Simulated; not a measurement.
## Run report: KNbO$_{3}$, single-point calculation (part 2 of 2)

The same run, continued: KNbO$_{3}$ (P4mm, 10 atoms in the cell); DFT r2SCAN, scalar-relativistic, plane waves, PAW, spin-polarised; cutoff 500 eV, 6×6×6 k-mesh, Gaussian smearing of 0.05 eV, collinear spins. The structure derives from an entry of the Crystallography Open Database.

Geometry of the input (Å; fractional positions):
```
-3.9755  0.0000  4.1084
3.9755  0.0000  4.1084
0.0000  3.9755  -4.1084
K  0.0072  0.0072  0.0000
Nb 0.2485  0.7485  0.5000
O  0.0241  0.5241  0.5000
O  0.0206  0.5206  0.0000
O  0.5206  0.5206  0.5000
K  0.5072  0.5072  0.0000
Nb 0.7485  1.2485  0.5000
O  0.5241  1.0241  0.5000
O  0.5206  1.0206  0.0000
O  1.0206  1.0206  0.5000
```

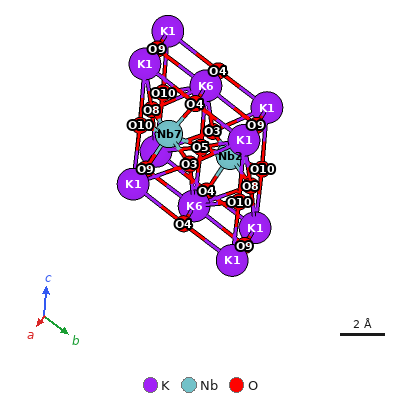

Fig. 1: The structure (ball-and-stick view of the cell of the calculation, seen slightly off an axis; atoms are numbered from 1 in the order of the input). An atom can appear more than once, as a periodic image.

## Output, continued
```
SCF iter   1: F=-15629.889983 eV  HF=-15638.307305 eV  |F-HF|=8.42e0  |Δ(HF+E_count)|=         —  Δρ=4.74e-2 (↑4.74e-2 ↓4.74e-2)  dr2=1.22e1  dr2_τ=3.74e-1  dr2_m=6.78e-1  M=0.000 μB ∫|m|=0.302 μB  β_m=0.30  ethr=3.10e-3  ⟨swp⟩=6.6  Hψ=11815  notcnv=0  defer=14
preconditioner: auto → Resta (q_TF=auto, 2.517 Å⁻¹)  ε∞=3.9  [insulator: Δε(μ)=3.824 eV  Ē_g=14.796 eV  σ=0.050 eV  W_gap=1.00  n_scr=26 (ndim 8)  ℏωp=25.2 eV  f_vac=0.000  D(μ)=0.00/eV (n_scr^D=0)  ε∞_Penn≈3.9]
spin=Collinear: Resta preconditioning applied to the charge; magnetization (m = ρ↑ − ρ↓) channel mixes plain (no charge-response kernel on spin).
SCF iter   2: F=-15634.308184 eV  HF=-15636.445986 eV  |F-HF|=2.14e0  |Δ(HF+E_count)|=    1.86e0  Δρ=3.01e-2 (↑3.01e-2 ↓3.01e-2)  dr2=3.90e0  dr2_τ=7.44e-2  dr2_m=3.35e-1  M=0.000 μB ∫|m|=0.300 μB  β_m=0.30  ethr=3.10e-3  ⟨swp⟩=3.0  Hψ=6135  notcnv=0  defer=276  κ⁻¹=1.0e0(r=1)
SCF iter   3: F=-15635.628484 eV  HF=-15635.849297 eV  |F-HF|=2.21e-1  |Δ(HF+E_count)|=   5.97e-1  Δρ=1.85e-2 (↑1.85e-2 ↓1.85e-2)  dr2=7.39e-1  dr2_τ=4.38e-2  dr2_m=1.71e-1  M=0.000 μB ∫|m|=0.270 μB  β_m=0.30  ethr=3.10e-3  ⟨swp⟩=3.1  Hψ=5216  notcnv=0  defer=278  κ⁻¹=2.7e-2(r=2)
SCF iter   4: F=-15635.832107 eV  HF=-15635.805259 eV  |F-HF|=2.68e-2  |Δ(HF+E_count)|=   4.40e-2  Δρ=9.97e-3 (↑9.97e-3 ↓9.97e-3)  dr2=1.02e-1  dr2_τ=5.32e-3  dr2_m=9.27e-2  M=0.000 μB ∫|m|=0.212 μB  β_m=0.30  ethr=9.24e-4  ⟨swp⟩=2.6  Hψ=6094  notcnv=0  defer=238  κ⁻¹=1.4e-3(r=3)
SCF iter   5: F=-15635.845949 eV  HF=-15635.838997 eV  |F-HF|=6.95e-3  |Δ(HF+E_count)|=   3.37e-2  Δρ=7.21e-3 (↑7.21e-3 ↓7.21e-3)  dr2=4.62e-2  dr2_τ=2.63e-3  dr2_m=4.98e-2  M=0.000 μB ∫|m|=0.173 μB  β_m=0.30  ethr=1.28e-4  ⟨swp⟩=2.2  Hψ=5412  notcnv=0  defer=238  κ⁻¹=9.0e-4(r=4)
SCF iter   6: F=-15635.866274 eV  HF=-15635.850002 eV  |F-HF|=1.63e-2  |Δ(HF+E_count)|=   1.10e-2  Δρ=4.90e-3 (↑4.90e-3 ↓4.90e-3)  dr2=3.51e-3  dr2_τ=1.12e-3  dr2_m=2.78e-2  M=0.000 μB ∫|m|=0.135 μB  β_m=0.30  ethr=5.78e-5  ⟨swp⟩=2.1  Hψ=5800  notcnv=0  defer=234  κ⁻¹=5.1e-5(r=5)
SCF iter   7: F=-15635.869355 eV  HF=-15635.859072 eV  |F-HF|=1.03e-2  |Δ(HF+E_count)|=   9.07e-3  Δρ=3.60e-3 (↑3.60e-3 ↓3.60e-3)  dr2=4.88e-4  dr2_τ=2.18e-4  dr2_m=1.53e-2  M=0.000 μB ∫|m|=0.108 μB  β_m=0.30  ethr=4.39e-6  ⟨swp⟩=2.1  Hψ=4786  notcnv=0  defer=234
Mixer restart at iter 7: flushing history
spin-set hold released at iteration 7 (site moments contracting): the magnetisation degrees of freedom join the quasi-Newton model from the next iteration; the mixer history was flushed
SCF iter   8: F=-15635.870355 eV  HF=-15635.864358 eV  |F-HF|=6.00e-3  |Δ(HF+E_count)|=   5.29e-3  Δρ=2.68e-3 (↑2.68e-3 ↓2.68e-3)  dr2=2.02e-4  dr2_τ=1.05e-4  dr2_m=8.49e-3  M=0.000 μB ∫|m|=0.086 μB  β_m=0.30  ethr=6.09e-7  ⟨swp⟩=2.0  Hψ=4624  notcnv=0  defer=234  κ⁻¹=1.0e0(r=1)
SCF iter   9: F=-15635.871653 eV  HF=-15635.871442 eV  |F-HF|=2.11e-4  |Δ(HF+E_count)|=   7.08e-3  Δρ=4.07e-4 (↑4.07e-4 ↓4.07e-4)  dr2=3.76e-5  dr2_τ=5.45e-6  dr2_m=1.85e-4  M=0.000 μB ∫|m|=0.026 μB  β_m=0.30  ethr=2.52e-7  ⟨swp⟩=3.0  Hψ=6496  notcnv=0  defer=234  κ⁻¹=1.2e-2(r=2)
SCF iter  10: F=-15635.871890 eV  HF=-15635.871808 eV  |F-HF|=8.17e-5  |Δ(HF+E_count)|=   3.66e-4  Δρ=2.46e-4 (↑2.46e-4 ↓2.46e-4)  dr2=5.10e-6  dr2_τ=2.03e-6  dr2_m=7.01e-5  M=0.000 μB ∫|m|=0.016 μB  β_m=0.30  ethr=4.70e-8  ⟨swp⟩=2.0  Hψ=4899  notcnv=0  defer=234  κ⁻¹=3.1e-3(r=3)
SCF iter  11: F=-15635.871915 eV  HF=-15635.871886 eV  |F-HF|=2.94e-5  |Δ(HF+E_count)|=   7.79e-5  Δρ=1.57e-4 (↑1.57e-4 ↓1.57e-4)  dr2=1.50e-6  dr2_τ=8.71e-7  dr2_m=2.90e-5  M=0.000 μB ∫|m|=0.010 μB  β_m=0.30  ethr=6.37e-9  ⟨swp⟩=2.9  Hψ=5624  notcnv=0  defer=234  κ⁻¹=4.6e-4(r=4)
SCF iter  12: F=-15635.871931 eV  HF=-15635.871930 eV  |F-HF|=7.32e-7  |Δ(HF+E_count)|=   4.40e-5  Δρ=2.71e-5 (↑2.71e-5 ↓2.71e-5)  dr2=2.86e-7  dr2_τ=3.63e-8  dr2_m=7.57e-7  M=0.000 μB ∫|m|=0.001 μB  β_m=0.30  ethr=1.87e-9  ⟨swp⟩=3.0  Hψ=6926  notcnv=0  defer=234  κ⁻¹=5.1e-6(r=5)
SCF iter  13: F=-15635.871931 eV  HF=-15635.871931 eV  |F-HF|=3.55e-7  |Δ(HF+E_count)|=   7.20e-7  Δρ=1.60e-5 (↑1.60e-5 ↓1.60e-5)  dr2=4.45e-8  dr2_τ=1.30e-8  dr2_m=2.91e-7  M=0.000 μB ∫|m|=0.001 μB  β_m=0.30  ethr=1.25e-10  ⟨swp⟩=13.0  Hψ=15110  notcnv=0  κ⁻¹=2.8e-6(r=6)
iter 14 did not close the SCF: its close was put off for a magnetic moment that had not settled (scf_convergence_deferred on its scf_iter line)
SCF iter  14: F=-15635.871931 eV  HF=-15635.871931 eV  |F-HF|=4.52e-8  |Δ(HF+E_count)|=   4.71e-7  Δρ=6.03e-6 (↑6.03e-6 ↓6.03e-6)  dr2=1.12e-8  dr2_τ=1.84e-9  dr2_m=4.00e-8  M=0.000 μB ∫|m|=0.000 μB  β_m=0.30  ethr=5.56e-11  ⟨swp⟩=4.2  Hψ=10178  notcnv=0  κ⁻¹=1.1e-6(r=7)
iter 15 did not close the SCF: its close was put off for a magnetic moment that had not settled (scf_convergence_deferred on its scf_iter line)
SCF iter  15: F=-15635.871931 eV  HF=-15635.871931 eV  |F-HF|=4.34e-9  |Δ(HF+E_count)|=   6.05e-8  Δρ=2.89e-6 (↑2.89e-6 ↓2.89e-6)  dr2=4.94e-9  dr2_τ=3.76e-10  dr2_m=8.18e-9  M=0.000 μB ∫|m|=0.000 μB  β_m=0.30  ethr=1.40e-11  ⟨swp⟩=2.3  Hψ=9304  notcnv=0  κ⁻¹=5.8e-7(r=8)
iter 16 did not close the SCF: its close was put off for a magnetic moment that had not settled (scf_convergence_deferred on its scf_iter line)
SCF iter  16: F=-15635.871931 eV  HF=-15635.871931 eV  |F-HF|=2.16e-10  |Δ(HF+E_count)|=   8.94e-9  Δρ=5.81e-7 (↑5.81e-7 ↓5.81e-7)  dr2=8.18e-11  dr2_τ=1.97e-11  dr2_m=3.49e-10  M=0.000 μB ∫|m|=0.000 μB  β_m=0.30  ethr=6.17e-12  ⟨swp⟩=1.4  Hψ=8825  notcnv=0  κ⁻¹=5.0e-8(r=8)
iter 17 did not close the SCF: its close was put off for a magnetic moment that had not settled (scf_convergence_deferred on its scf_iter line)
SCF iter  17: F=-15635.871931 eV  HF=-15635.871931 eV  |F-HF|=1.04e-10  |Δ(HF+E_count)|=  1.80e-10  Δρ=3.31e-7 (↑3.31e-7 ↓3.31e-7)  dr2=2.72e-11  dr2_τ=5.38e-12  dr2_m=1.14e-10  M=0.000 μB ∫|m|=0.000 μB  β_m=0.30  ethr=1.00e-12  ⟨swp⟩=1.0  Hψ=6226  notcnv=0  κ⁻¹=3.2e-7(r=8)
SCF iter  18: F=-15635.871931 eV  HF=-15635.871931 eV  |F-HF|=1.82e-12  |Δ(HF+E_count)|=  1.42e-10  Δρ=4.74e-8 (↑4.73e-8 ↓4.74e-8)  dr2=2.09e-12  dr2_τ=1.39e-13  dr2_m=1.88e-12  M=0.000 μB ∫|m|=0.000 μB  ethr=1.00e-12  ⟨swp⟩=1.0  Hψ=8493  notcnv=0
WARN: the starting moments were not kept: the SCF closed with an absolute magnetisation of 1.3e-6 μB, where they sum to 2 μB in size (2 sites). That is at most 0.1 of that sum. Measured as dr2_m measures the in/out step, that magnetisation stands 1.7e-13 eV from none, at or under the dr2_threshold of 1.0e-7 eV: it is no larger than a step whose dr2_m would equal this threshold. The system may hold no moment; this SCF shows only that its start led to no more than that. To try another start: raise the starting moments (crystal.atoms[].spin, magnetization.per_species, magnetization.initial_magnetization, or on a non-collinear deck that types none of these the spinor_matrix: blocks that start its atoms; where the total moment is fixed, keep their sum and leave initial_magnetization as it is; typed ones take the place of any that the run laid by itself, positive ones on a crystal's lanthanoids without a Hubbard term where scf.initial_density.shell_occupations: [] is typed) or, if the notice of its spin-set hold's release reads "site moments contracting" or "site moments show no strong build", lengthen the hold (scf.mixing.spin_hold: { on: { confirm: 4 } }). Each may lead to a state that holds a moment. A second SCF, from the converged charge density, with the starting moments and any scf.initial_density.shell_occupations laid on it anew, would have followed, and was not run: the deck does not ask for one (magnetization.retry_lost_moments is false, the default). To let it run, set magnetization.retry_lost_moments: true and run the deck again, where that key's refused combinations let it; where memory then withholds it, that run's warning says so.
SCF 1 converged in 18 iterations: F = -15635.871931 eV  dr2 = 2.09e-12
  greatest PAW one-centre occupation: 1.001 electrons in one spin orbital (limit 2), on the Nb atom at site 1 (counted from 0), in its partial waves of l = 0
this state was not tested for a lower state beside it, because the mixer in use, unlike msr1, does not test its closes by its own steps (another_mixer; see scf.mixing.algorithm and scf.lower_state_search)
SCF converged after 18 iterations
Magnetization: 0.0000 μB (40.0000 up, 40.0000 down)
Absolute magnetization: 0.0000 μB (∫|ρ↑−ρ↓|, with the PAW one-centre terms)
Spin contamination: 0.0000 ħ² per cell (⟨S²⟩ above its minimum at these occupations)
Per-site moments (μB) at R_I (Å): [(5.9525580489578465e-12, 1.146807964529414), (7.271759610333016e-8, 0.7608731262802165), (-6.425424122662592e-8, 0.7608731262802165), (1.806815468749717e-10, 0.8233686740279177), (1.8068160118196113e-10, 0.8233686740279178), (5.9527464541817866e-12, 1.146807964529414), (-7.287251356248708e-8, 0.7608731262802162), (6.386674503040576e-8, 0.7608731262802162), (1.806815312318692e-10, 0.8233686740279177), (1.806816349614175e-10, 0.8233686740279175)]
Free energy (F): -15635.871931 eV
Harris-Foulkes:  -15635.871931 eV  (|F-HF|=1.82e-12)
Internal energy: -15635.871931 eV  (E = F + TS)
E sigma→0 (E₀):  -15635.871931 eV
Fermi energy:    8.967057 eV
--- Per-component energies (eV) ---
  E_band       = -526.054576
  E_kinetic    = 2354.901759
  E_local      = -4815.034262  (includes V_loc(G=0)·N_el)
  E_nonlocal   = 535.882554
  E_hartree    = 1636.574286
  E_xc         = -1051.866721
  E_vxc        = -1484.984012  (∫ρ·V_xc dr)
  E_paw        = -8711.662497  (= ΣΔE_a)
  E_vpaw       = -482.316887  (= ΣTr[D̂ρ^β])
  E_aug_tail   = 0.006113  (compensation charges beyond the density's cutoff)
  E_vtau       = 92.341532  (kinetic-family band-sum trace: ∫τ·v_τ [+ j·A + Jᵃ·Aᵃ] dr)
  E_ewald      = -5583.704286
  E_core_change = -0.968877  (= ΣΔE_core)
  E_smearing   = -0.000000  (= −TS)
  E_closure    = -0.000000  (closes the sum)
  Σ components = -15635.871931   (vs F -15635.871931, Δ=0.00e0)
--- Forces (eV/Å), atoms counted from 1 ---
  atom   1  K     -0.00000000    -0.00000000    -0.00152438
  atom   2  Nb    -0.00000000     0.00000000     0.00859200
  atom   3  O     -0.00000000     0.00000000    -0.00517528
  atom   4  O      0.00000000     0.00000000    -0.00094821
  atom   5  O      0.00000000     0.00000000    -0.00094821
  atom   6  K     -0.00000000    -0.00000000    -0.00152438
  atom   7  Nb    -0.00000000     0.00000000     0.00859200
  atom   8  O     -0.00000000     0.00000000    -0.00517528
  atom   9  O      0.00000000    -0.00000000    -0.00094821
  atom  10  O     -0.00000000     0.00000000    -0.00094821
  max |Σ_I F_I| component: 8.17e-6 eV/Å
--- Stress (GPa, compression-positive) ---
       -0.047575       0.000000      -0.000000
        0.000000      -0.047575       0.000000
       -0.000000       0.000000       0.001595
  P = ⅓ Tr σ = -0.0312 GPa (-0.312 kbar)
--- Band table (eV; the first three rows and the last of 60) ---
  k-point 0 ↑: bands = ["-48.6425", "-48.6358", "-24.2143", "-24.1181", "-24.1077", "-24.1077", "-23.9559", "-23.9559", "-20.5618", "-20.5125", "-10.2536", "-9.8573", "-9.7976", "-9.0333", "-8.8472", "-8.8472", "-3.5763", "-3.5763", "-3.5377", "-3.3490", "-3.3308", "-3.3308", "2.4686", "2.6879", "3.4376", "3.9159", "4.0273", "4.0273", "5.5586", "5.6318", "5.6318", "6.2179", "6.2179", "6.6791", "6.7282", "7.0605", "7.0605", "7.6878", "7.6878", "7.9660", "9.9681", "10.7482", "10.7482", "13.5714", "13.5714", "13.6895", "13.9272", "13.9719", "15.2244", "16.3846", "16.6145"]
  k-point 1 ↑: bands = ["-48.6419", "-48.6364", "-24.2160", "-24.1168", "-24.1093", "-24.0683", "-23.9979", "-23.9546", "-20.5548", "-20.5163", "-10.1938", "-9.8074", "-9.6681", "-9.1675", "-9.0432", "-8.8634", "-3.5223", "-3.5095", "-3.4723", "-3.3402", "-3.3205", "-3.3044", "2.5942", "2.8951", "3.7095", "3.8795", "4.1152", "4.3418", "4.8550", "5.4996", "5.5895", "5.8818", "6.1428", "6.6204", "6.6511", "6.6599", "6.8546", "7.4690", "7.6702", "7.7158", "10.6481", "10.8268", "11.0004", "13.1934", "13.3230", "13.5526", "13.9636", "14.8694", "15.8233", "16.7672", "16.9630"]
  k-point 2 ↑: bands = ["-48.6406", "-48.6377", "-24.2192", "-24.1141", "-24.1124", "-24.0799", "-23.9881", "-23.9520", "-20.5410", "-20.5239", "-10.1894", "-9.7949", "-9.7306", "-9.1613", "-9.0822", "-8.8951", "-3.4117", "-3.3865", "-3.3236", "-3.3215", "-3.2998", "-3.2510", "2.6004", "3.0436", "3.4015", "3.5888", "4.4143", "4.6524", "5.2395", "5.4612", "5.5779", "5.6776", "5.8664", "6.1385", "6.3297", "6.4317", "6.6689", "6.8842", "7.0084", "7.6633", "10.8065", "11.9497", "12.0445", "12.6801", "12.7804", "13.4975", "13.9449", "15.8854", "16.3986", "17.0418", "17.6393"]
  k-point 29 ↓: bands = ["-48.6410", "-48.6373", "-24.2297", "-24.1120", "-24.1120", "-24.1068", "-23.9524", "-23.9524", "-20.5392", "-20.5229", "-10.2393", "-9.9019", "-9.8410", "-9.0466", "-8.9013", "-8.9013", "-3.3777", "-3.3777", "-3.3049", "-3.3049", "-3.2547", "-3.2063", "2.4580", "2.8150", "2.9692", "3.3736", "4.9206", "4.9206", "4.9983", "4.9983", "5.8736", "5.8976", "5.8976", "6.2364", "6.3070", "6.3693", "6.3693", "7.0959", "7.0959", "7.9364", "10.0614", "12.5610", "12.5610", "12.7064", "12.7064", "13.6381", "13.9476", "14.4674", "16.6045", "17.5666", "17.7491"]
--- Löwdin populations: 10 sites ---
  site symbol       q [e]    m [muB]
     0      K      8.1862     0.0000
     1     Nb     11.4144     0.0000
     2      O      6.7031    -0.0000
     3      O      6.7449     0.0000
     4      O      6.7449     0.0000
     5      K      8.1862     0.0000
     6     Nb     11.4144    -0.0000
     7      O      6.7031     0.0000
     8      O      6.7449     0.0000
     9      O      6.7449     0.0000
  spilling = 0.005162 (of n_electrons = 80.000000)
```

## File populations.tsv
```
# site	symbol	l	j	q_up	q_dn
# orbitals = lowdin
# n_electrons = 80.000000
# spilling = 0.005162
0	K	0_3S	-	0.987618	0.987618
0	K	0_4S	-	0.118683	0.118683
0	K	1_3P	-	2.986791	2.986791
1	Nb	0_4S	-	0.954784	0.954784
1	Nb	0_5S	-	0.214319	0.214319
1	Nb	1_4P	-	2.986350	2.986350
1	Nb	2_4D	-	1.551750	1.551750
2	O	0_2S	-	0.878590	0.878590
2	O	1_2P	-	2.472976	2.472976
3	O	0_2S	-	0.873396	0.873396
3	O	1_2P	-	2.499049	2.499049
4	O	0_2S	-	0.873396	0.873396
4	O	1_2P	-	2.499049	2.499049
5	K	0_3S	-	0.987618	0.987618
5	K	0_4S	-	0.118683	0.118683
5	K	1_3P	-	2.986791	2.986791
6	Nb	0_4S	-	0.954784	0.954784
6	Nb	0_5S	-	0.214319	0.214319
6	Nb	1_4P	-	2.986350	2.986350
6	Nb	2_4D	-	1.551750	1.551750
7	O	0_2S	-	0.878590	0.878590
7	O	1_2P	-	2.472976	2.472976
8	O	0_2S	-	0.873396	0.873396
8	O	1_2P	-	2.499049	2.499049
9	O	0_2S	-	0.873396	0.873396
9	O	1_2P	-	2.499049	2.499049
```

## Summary

```json
{"quantity": "outcome", "value": "converged"}
{"quantity": "space group (tolerance 0.01 Å)", "value": "P4mm (99)"}
{"quantity": "electrons treated", "value": "80"}
{"quantity": "free energy", "value": "−15635.8719 eV"}
{"quantity": "Fermi energy", "value": "8.967 eV"}
{"quantity": "gap on the k-point mesh", "value": "2.00 eV"}
{"quantity": "net moment of the cell", "value": "0.00 μB"}
{"quantity": "integrated absolute moment", "value": "0.00 μB"}
{"quantity": "pressure", "value": "−0.03 GPa"}
{"quantity": "largest force (length of the vector)", "value": "0.009 eV/Å"}
{"quantity": "hardware", "value": "4 threads of Intel Xeon @ 2.50GHz (Skylake/Cascade Lake), 189 GiB of memory available, shared host"}
{"quantity": "wall time", "value": "94 s (CPU time 5.2 min)"}
{"quantity": "peak memory", "value": "1 GiB"}
```

Warnings of the run: starting moments were lost or changed; no lower state was ruled out.
